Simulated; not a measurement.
CuSi11O24 (cell with a defect)

Input file:

```
crystal:
  lattice:
    - [0.0, 0.0, -8.6285745866]
    - [7.6489545312, -4.4161259577, 0.0]
    - [-7.6489545313, -4.4161259576, 0.0]
  atoms:
    - { symbol: Cu, position: [0.0627957571, 0.3333333333, 0.3333333333], spin: 2.0 }
    - { symbol: Si, position: [0.0627957571, 0.6666666667, 1.0] }
    - { symbol: Si, position: [0.0627957571, 0.0, 0.6666666667] }
    - { symbol: Si, position: [0.4372042429, 0.3333333333, 0.3333333333] }
    - { symbol: Si, position: [0.4372042429, 0.6666666667, 1.0] }
    - { symbol: Si, position: [0.4372042429, 0.0, 0.6666666667] }
    - { symbol: Si, position: [0.9372042429, 0.0, 0.3333333333] }
    - { symbol: Si, position: [0.9372042429, 0.3333333333, 1.0] }
    - { symbol: Si, position: [0.9372042429, 0.6666666667, 0.6666666667] }
    - { symbol: Si, position: [0.5627957571, 0.0, 0.3333333333] }
    - { symbol: Si, position: [0.5627957571, 0.3333333333, 1.0] }
    - { symbol: Si, position: [0.5627957571, 0.6666666667, 0.6666666667] }
    - { symbol: O, position: [1.0, 0.3884150874, 0.1942075437] }
    - { symbol: O, position: [1.0, 0.7217484208, 0.8608742104] }
    - { symbol: O, position: [1.0, 0.0550817541, 0.527540877] }
    - { symbol: O, position: [0.5, 0.1942075437, 0.3884150874] }
    - { symbol: O, position: [0.5, 0.527540877, 0.0550817541] }
    - { symbol: O, position: [0.5, 0.8608742104, 0.7217484208] }
    - { symbol: O, position: [0.5, 0.8608742104, 0.1391257896] }
    - { symbol: O, position: [0.5, 0.1942075437, 0.8057924563] }
    - { symbol: O, position: [0.5, 0.527540877, 0.472459123] }
    - { symbol: O, position: [0.0, 0.1391257896, 0.2782515792] }
    - { symbol: O, position: [0.0, 0.472459123, 0.9449182459] }
    - { symbol: O, position: [0.0, 0.8057924563, 0.6115849126] }
    - { symbol: O, position: [0.5, 0.9449182459, 0.472459123] }
    - { symbol: O, position: [0.5, 0.2782515792, 0.1391257896] }
    - { symbol: O, position: [0.5, 0.6115849126, 0.8057924563] }
    - { symbol: O, position: [0.25, 0.3333333333, 0.3333333333] }
    - { symbol: O, position: [0.25, 0.6666666667, 1.0] }
    - { symbol: O, position: [0.25, 0.0, 0.6666666667] }
    - { symbol: O, position: [0.75, 0.0, 0.3333333333] }
    - { symbol: O, position: [0.75, 0.3333333333, 1.0] }
    - { symbol: O, position: [0.75, 0.6666666667, 0.6666666667] }
    - { symbol: O, position: [0.0, 0.8057924563, 0.1942075437] }
    - { symbol: O, position: [0.0, 0.1391257896, 0.8608742104] }
    - { symbol: O, position: [0.0, 0.472459123, 0.527540877] }
  host:
    lattice:
      - [5.0993030208, 0.0, 0.0]
      - [-2.5496515104, 4.4161259576, 0.0]
      - [0.0, 0.0, 8.6285745866]
    atoms:
      - { symbol: Si, position: [0.6666666667, 0.3333333333, 0.9372042429] }
      - { symbol: Si, position: [0.6666666667, 0.3333333333, 0.5627957571] }
      - { symbol: Si, position: [0.3333333333, 0.6666666667, 0.0627957571] }
      - { symbol: Si, position: [0.3333333333, 0.6666666667, 0.4372042429] }
      - { symbol: O, position: [0.0, 0.4173773689, 0.0] }
      - { symbol: O, position: [0.4173773689, 0.4173773689, 0.5] }
      - { symbol: O, position: [0.5826226311, 0.0, 0.5] }
      - { symbol: O, position: [0.5826226311, 0.5826226311, 0.0] }
      - { symbol: O, position: [0.0, 0.5826226311, 0.5] }
      - { symbol: O, position: [0.6666666667, 0.3333333333, 0.75] }
      - { symbol: O, position: [0.3333333333, 0.6666666667, 0.25] }
      - { symbol: O, position: [0.4173773689, 0.0, 0.0] }
basis:
  ecutwfc: 420
  xc_grid: 2
kpoints:
  mp_grid: { grid: [2, 2, 2], shift: [0.0, 0.0, 0.0] }
hamiltonian:
  xc: pbe
scf:
  occupations: { method: gaussian, width: 0.01 }
output:
  forces: true
  stress: false
  eigenvalues: true
  populations: true
  charged_corrections: { defect_position: [0.06279576, 0.33333333, 0.33333333] }
  write_density: true
  write_potential: true
  elf: true
  volumetric_format: npy
magnetization:
  spin_polarized: true
relax:
  adjacent_minimum: "off"
  f_tol: 0.025
  max_steps: 45
```

Command:

```sh
dft run input.yaml --threads 4 --pin off --max-ram 10240MiB --backend cpu --events-out ev --progress --plain --runs-dir out
```

The fields are those of the run's last geometry, not of the input's.

Spin-polarised.

Level of theory: DFT PBE, scalar-relativistic, plane waves, PAW.

Core electrons are frozen (PAW), and the valence fields are smoothed inside the atomic spheres.

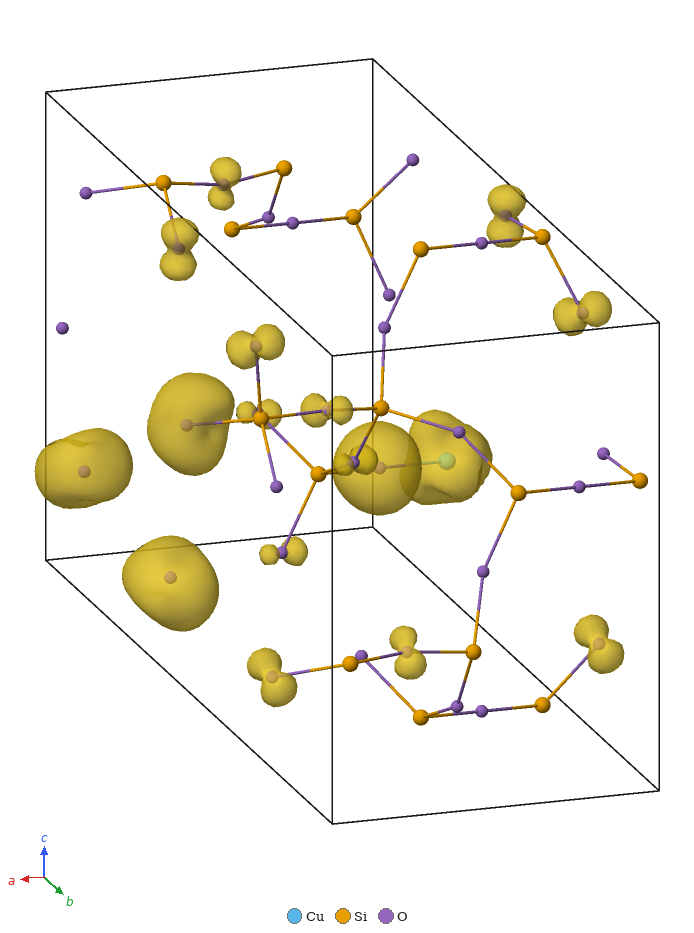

Figure 1. Isosurface of the magnetisation density (up minus down) at +0.03 e/Å³ (yellow), seen at an oblique angle. Sticks mark near contacts.

> Where is the spin, and how is it ordered?

The largest spin moments sit on Cu: +1.0 μB; O: +0.3 μB (×3) in one cell of 36 atoms, with smaller moments on other sites: O (up to +0.29 μB): parallel moments (a ferromagnetic arrangement) in this solution. The cell of the calculation (36 atoms) carries 3.0 μB of net spin moment.

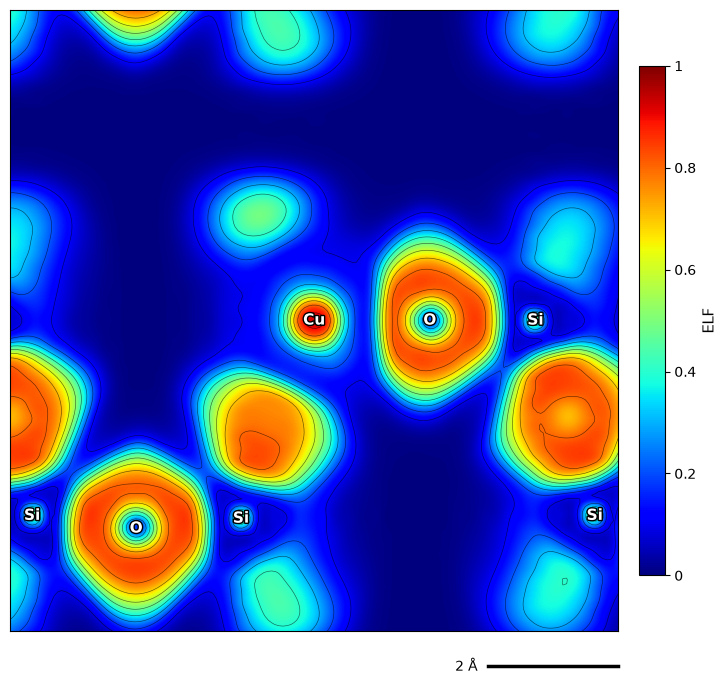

Figure 2. Electron localisation function on the (001) plane of the calculation cell.

> Read the bonding off the picture.

Atoms in the plane: Cu, Si and O. Atoms just off the plane (O, 0.4 Å away) can leave unmarked features too. Si–O (1.62 Å): the ELF peaks at about 0.85 between the atoms; a polar covalent bond. Cu–O (1.77 Å): the ELF peaks at about 0.80 in the valence shell of O, 0.5 Å from its nucleus, and is about 0.25 at the midpoint: no localised pair shows between them. The ELF also peaks beside O, away from the bonds: non-bonding electrons, paired or unpaired. The features right at Cu lie inside the PAW spheres, where the map follows smoothed inner orbitals and isn't to be read closely.

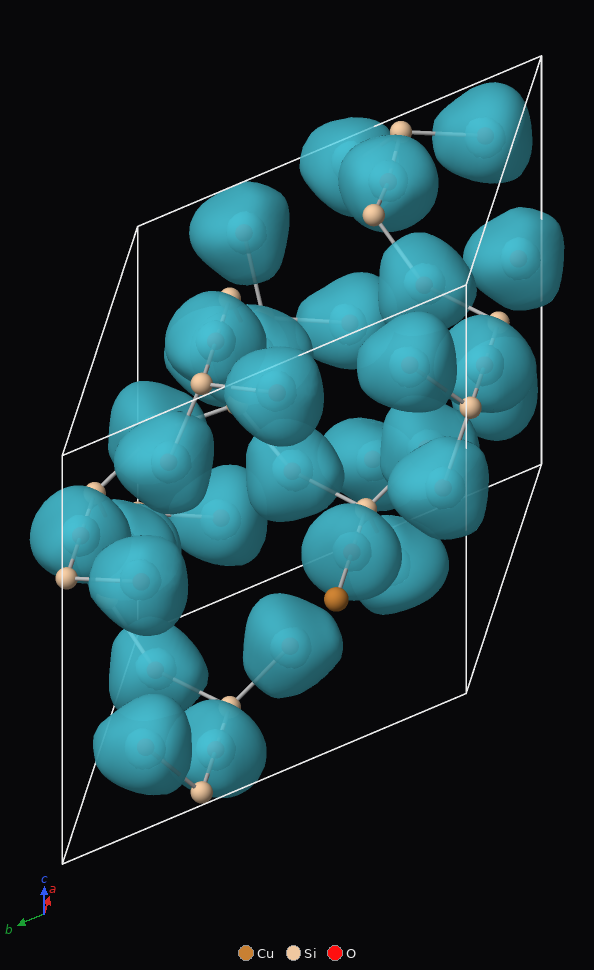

Figure 3. Isosurface of the ELF at 0.7 (cyan), seen at an oblique angle. Only the valence region is drawn (cores and ρ < 0.01 e/Å³ removed). Sticks mark near contacts.

> Identify the bonds, lone pairs and shells in this picture.

The surface consists of 24 regions on O in which the atom's valence shell and bonds are merged, counted in one cell of 36 atoms. Regions shared between cells count once. Along the contacts the grid gives the following. Si–O (1.60 Å): the ELF peaks at about 0.85 between the atoms, as expected for a short, strongly polar bond.

> Does the calculation make it a metal, or give it a gap?

It is gapped, with a Kohn–Sham gap of 0.44 eV at the computed k-points (the band edges may lie off the mesh, which would make the gap smaller).

Cost: the PBE relaxation behind this (36 atoms in its input) took 2.2 min of wall time on 4 threads of Arm Neoverse V1, with a peak memory of 2 GiB. The machine was shared with other jobs. The program was a development build.
